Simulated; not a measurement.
A series of calculations on ScAg4

### Relaxation

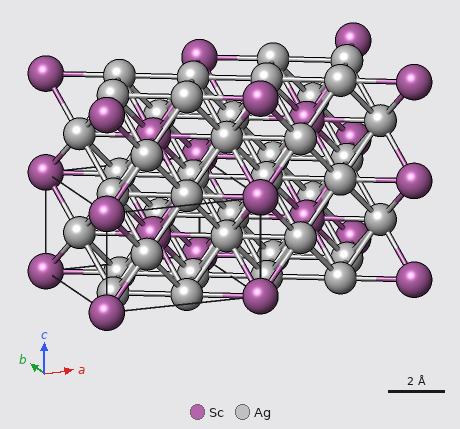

Starting structure of crystalline ScAg$_{4}$ (set up in I4/m). A ball-and-stick model of the conventional cell (2 times the calculation's cell), repeated 2 × 1 × 2 with one cell outlined, seen slightly off an axis. Lengths and directions refer to the drawn axes.

Case: relaxed at 60 GPa.

Theory: DFT PBEsol, scalar-relativistic, plane waves, PAW.

Input
```yaml
crystal:
  lattice:
    - [-2.9973599049, 2.9973599049, 1.8604329677]
    - [2.9973599049, -2.9973599049, 1.8604329677]
    - [2.9973599049, 2.9973599049, -1.8604329677]
  atoms:
    - { symbol: Sc, position: [0.0, 0.0, 0.0] }
    - { symbol: Ag, position: [0.6000323219, 0.1996643868, 0.7996967087] }
    - { symbol: Ag, position: [0.8003356132, 0.6000323219, 0.4003679352] }
    - { symbol: Ag, position: [0.3999676781, 0.8003356132, 0.2003032913] }
    - { symbol: Ag, position: [0.1996643868, 0.3999676781, 0.5996320648] }
basis:
  ecutwfc: 420
kpoints:
  mp_grid: { grid: [12, 12, 12] }
hamiltonian:
  xc: pbesol
scf:
  occupations: { method: gaussian, width: 0.1 }
output:
  forces: true
  stress: true
  eigenvalues: true
relax:
  adjacent_minimum: "off"
  f_tol: 0.008
  max_steps: 50
  cell: { stress_tol: 0.08, p_target: 60.0 }
```

Command:
```bash
dft run input.yaml --threads 1 --pin off --max-ram 2560MiB --backend cpu --events-out ev --progress --plain --runs-dir out
```

### Predict the outcome.

The energy rises by 0.381 eV per cell of the calculation in 2 accepted moves (4 points after the start). With the target pressure of 60 GPa, the enthalpy E + pV changes by −20.2 meV per cell of the calculation. Largest force component: 0.05 eV/Å at the start, 0.0037 eV/Å at the end. Pressure: 54.12 GPa at the start and 60.02 GPa at the end. The line search rejected the trial step at point 1 of the run, counted from 0. The SCF was repeated once at an unchanged geometry on a basis and grid sized afresh for the cell, which shifted the energy by 0.5 meV per cell of the calculation at most. No atom moves by more than 0.005 Å relative to the cell. The volume changes by −1.6 %, with a = b 5.995 → 5.959 Å (−0.6 %), c 3.721 → 3.705 Å (−0.4 %). Near-neighbour distances that change, for instance: Ag2–Ag3 2.684 → 2.666 Å, Sc1–Ag2 2.680 → 2.664 Å, Ag2–Ag4 2.657 → 2.641 Å, Sc1–Ag2 (another image) 2.658 → 2.643 Å. The space group stays I4/m (No. 87).

History of the run:

```tsv
step	E − E(0), meV/atom	largest force component, eV/Å	pressure, GPa	volume, Å³/atom	note
0	0.00	0.0502	54.12	13.372	
1	180.84	0.0053	67.95	12.894	rejected
2	73.64	0.0113	59.83	13.164	
3	76.12	0.0037	60.01	13.157	
4	76.21	0.0037	60.02	13.157	same geometry, new basis
```

### Relaxation

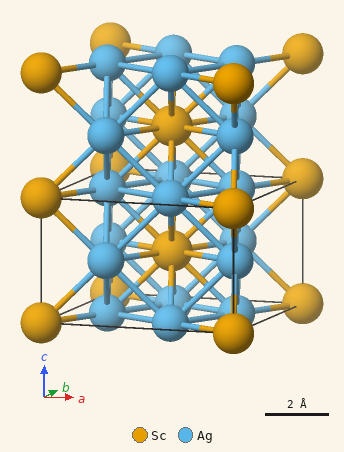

Solid ScAg4 (set up in I4/m), before the relaxation. A ball-and-stick model of the conventional cell (2 times the calculation's cell), repeated 1 × 1 × 2 with one cell outlined, seen slightly off an axis. Lengths and directions refer to the drawn axes.

These are results of DFT PBEsol, scalar-relativistic, plane waves, PAW, not measurements.

Input file:
```yaml
crystal:
  lattice:
    - [-3.287, 3.287, 2.0343]
    - [3.287, -3.287, 2.0343]
    - [3.287, 3.287, -2.0343]
  atoms:
    - { symbol: Sc, position: [0.0, 0.0, 0.0] }
    - { symbol: Ag, position: [0.6, 0.2, 0.8] }
    - { symbol: Ag, position: [0.8, 0.6, 0.4] }
    - { symbol: Ag, position: [0.4, 0.8, 0.2] }
    - { symbol: Ag, position: [0.2, 0.4, 0.6] }
basis:
  ecutwfc: 420
kpoints:
  mp_grid: { grid: [10, 10, 10] }
hamiltonian:
  xc: pbesol
scf:
  occupations: { method: gaussian, width: 0.1 }
output:
  forces: true
  stress: true
  eigenvalues: true
relax:
  adjacent_minimum: "off"
  f_tol: 0.005
  max_steps: 80
  cell: { stress_tol: 0.05 }
```

Launched with:
```bash
dft run input.yaml --threads 1 --pin off --max-ram 2560MiB --backend cpu --events-out ev --progress --plain --runs-dir out
```

### Predict the outcome.

After 2 accepted moves (4 points after the start) the energy has fallen by 3.3 meV per atom. Largest force component: 0.039 eV/Å at the start, 0.0013 eV/Å at the end. The pressure goes from −2.46 to 0.00 GPa. The line search rejected the trial step at point 1 of the run, counted from 0. At 1 point the geometry stayed and the basis and grid were re-selected for the new cell (energy shift of 0.1 meV per atom at most each time). The largest moves relative to the cell, 0.006 Å, are those of Ag2, Ag3, Ag4 and Ag5. Ag5 goes along [2 3 0]. Sc stays in place. The drawn cell changes as follows: a = b 6.574 → 6.523 Å (−0.8 %), c 4.069 → 4.038 Å (−0.8 %); the volume changes by −2.3 %. Near-neighbour distances that change, for instance: Ag2–Ag4 2.940 → 2.906 Å, Ag2–Ag3 2.909 → 2.881 Å, Sc1–Ag2 2.940 → 2.918 Å, Sc1–Ag2 (another image) 2.909 → 2.889 Å. The space group stays I4/m (No. 87).

### A change

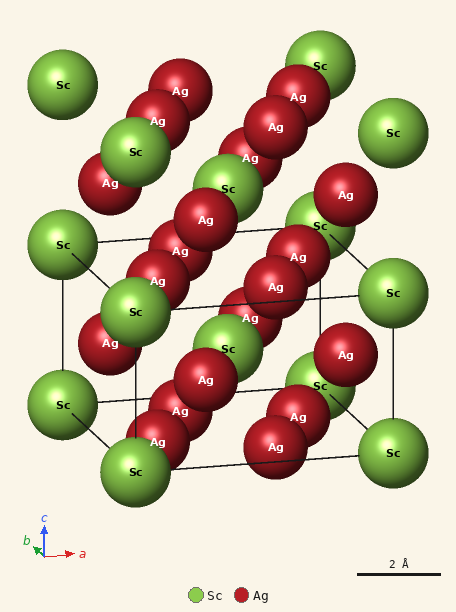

Reference structure: crystalline ScAg$_{4}$ (set up in I4/m). Style: spheres-only. Shown: the conventional cell (2 times the calculation's cell), repeated 1 × 1 × 2 with one cell outlined, slightly off an axis. Lengths and directions refer to the drawn axes.

These are results of DFT PBEsol, scalar-relativistic, plane waves, PAW, not measurements. (plane-wave cutoff 420 eV; occupations gaussian; smearing width 0.1 eV; no spin polarisation) The k-mesh is chosen for each cell (10×10×10, 12×12×12).

The variant: The crystal is put under a hydrostatic pressure of 30 GPa. Cell and atoms are relaxed at that pressure.

Input file:
```yaml
crystal:
  lattice:
    - [-3.0739977579, 3.0739977579, 1.9038146919]
    - [3.0739977579, -3.0739977579, 1.9038146919]
    - [3.0739977579, 3.0739977579, -1.9038146919]
  atoms:
    - { symbol: Sc, position: [0.0, 0.0, 0.0] }
    - { symbol: Ag, position: [0.5998355106, 0.1994350557, 0.7992705663] }
    - { symbol: Ag, position: [0.8005649443, 0.5998355106, 0.400400455] }
    - { symbol: Ag, position: [0.4001644894, 0.8005649443, 0.2007294337] }
    - { symbol: Ag, position: [0.1994350557, 0.4001644894, 0.599599545] }
basis:
  ecutwfc: 420
kpoints:
  mp_grid: { grid: [12, 12, 12] }
hamiltonian:
  xc: pbesol
scf:
  occupations: { method: gaussian, width: 0.1 }
output:
  forces: true
  stress: true
  eigenvalues: true
relax:
  adjacent_minimum: "off"
  f_tol: 0.008
  max_steps: 50
  cell: { stress_tol: 0.08, p_target: 30.0 }
```

Run as
```bash
dft run input.yaml --threads 1 --pin off --max-ram 2560MiB --backend cpu --events-out ev --progress --plain --runs-dir out
```

What is the effect?

It costs 211 meV per atom. (The two runs use different k-meshes.) Pressure: 0.0 GPa before, 30.0 GPa after. The drawn cell changes as follows: a = b 6.523 → 6.157 Å (−5.6 %), c 4.038 → 3.821 Å (−5.4 %); the volume changes by −15.7 %. The atoms keep their places relative to the cell (all moves are under 0.005 Å). Among the bonded contacts that change: Ag–Ag 2.922 → 2.756 Å, Ag–Sc 2.918 → 2.752 Å, Ag–Sc 2.889 → 2.729 Å, Ag–Ag 2.885 → 2.726 Å. The space group stays I4/m (No. 87).

The changed structure in the same view:

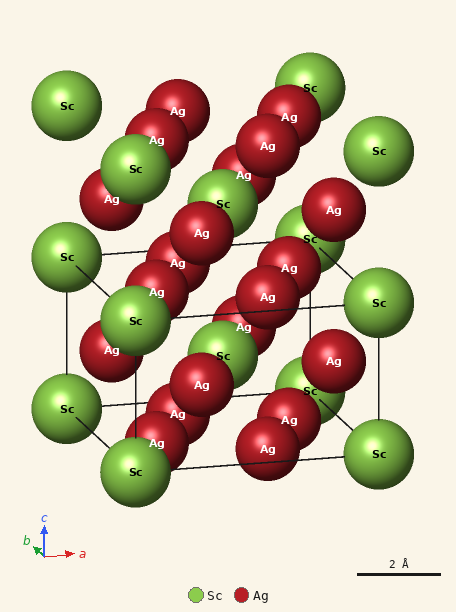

### Series

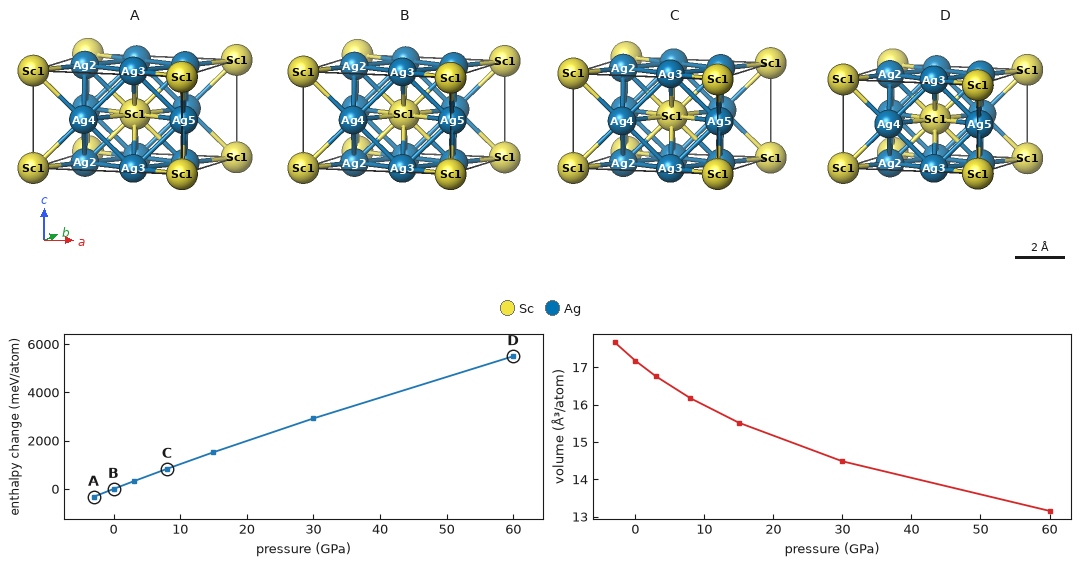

Members of a series of calculations on solid ScAg4 (set up in I4/m), marked on the first curve. The picture is a ball-and-stick view of the conventional cell (2 times the calculation's cell), seen slightly off an axis. Lengths and directions refer to the drawn axes.

Level of theory: DFT PBEsol, scalar-relativistic, plane waves, PAW. Set-up: plane-wave cutoff 420 eV; occupations gaussian; smearing width 0.1 eV; no spin polarisation. The k-mesh is chosen for each cell (10×10×10, 12×12×12).

> How does the crystal respond to pressure?

The structure is relaxed at several pressures. A (pressure −3.0 GPa): enthalpy change −326 meV/atom, volume 17.67 Å³ per atom. B (pressure 0.0 GPa): enthalpy change 0.0 meV/atom, volume 17.18 Å³ per atom. C (pressure 8.0 GPa): enthalpy change 831 meV/atom, volume 16.17 Å³ per atom. D (pressure 60.0 GPa): enthalpy change 5501 meV/atom, volume 13.16 Å³ per atom. The rest compares A with D. The drawn cell changes as follows: a = b 6.585 → 5.959 Å (−9.5 %), c 4.076 → 3.705 Å (−9.1 %); the volume changes by −25.6 %. Some distances before and after: Ag–Ag 2.950 → 2.666 Å, Ag–Sc 2.945 → 2.664 Å, Ag–Sc 2.916 → 2.643 Å.

Timing: 7 of the runs behind this (inputs of 5 atoms) took 83 s to 4.3 min of wall time each (median 2.4 min), on one thread of Arm Neoverse V1. Of these: PBEsol cell relaxation, 3.3 min. The hosts were shared, and the program was a development build.
